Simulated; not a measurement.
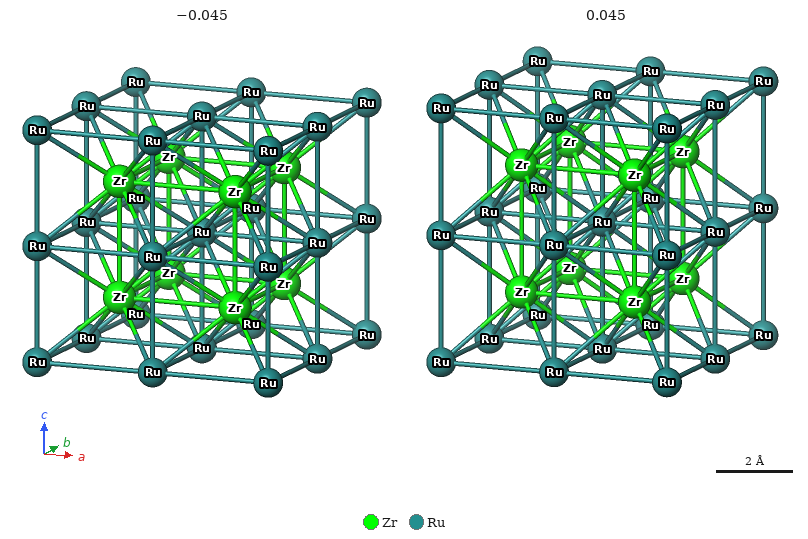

Solid ZrRu (set up in Pm-3m), under uniaxial strain along c (a, b relaxed, atoms fixed by symmetry), with energies (extrapolated to zero smearing) counted from the relaxed crystal, which is the row at zero. The picture shows the first and the last member. A ball-and-stick model of the cell of the calculation, repeated 2 × 2 × 2 with one cell outlined, seen slightly off an axis.

Computed with an electronic-structure code: DFT PBE, scalar-relativistic, plane waves, PAW. (plane-wave cutoff 420 eV; k-point mesh 14 × 14 × 14; occupations gaussian; smearing width 0.1 eV; no spin polarisation; force threshold 0.008 eV/Å)

```csv
strain,energy (meV/atom),a (Å),c (Å)
−0.045,34.11,3.307,3.123
−0.03,?,?,?
−0.015,3.61,3.282,3.221
0.0,0.00,3.270,3.270
0.015,3.38,3.258,3.319
0.03,12.97,3.246,3.368
0.045,27.96,3.233,3.417
```

Q: Estimate the missing row from the others, and compare with the calculation.

A: A parabola through three neighbouring rows (−0.045, −0.015, 0.0) gives, with Lagrange weights, (0.3333)(34.11) + (1.0000)(3.61) + (−0.3333)(0.00) = 14.98 meV/atom. The calculation gives 14.81 meV/atom (a = 3.295 Å, c = 3.172 Å). The estimate is 0.17 meV/atom too high. From the first member to the last: Ru–Ru 3.123 → 3.417 Å, Zr–Zr 3.123 → 3.417 Å, Ru–Ru 3.307 → 3.233 Å.

The whole series:

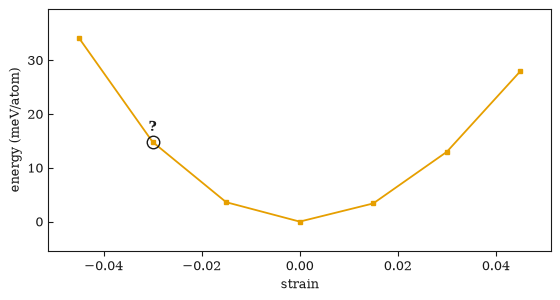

Wall times with 2 atoms in the input, where recorded: PBE single point, 6.4 s; PBE cell relaxation (6 runs), 38 to 73 s each. They ran on one thread (processor not recorded). The times give a sense of scale, and aren't a controlled comparison. The program was a development build.
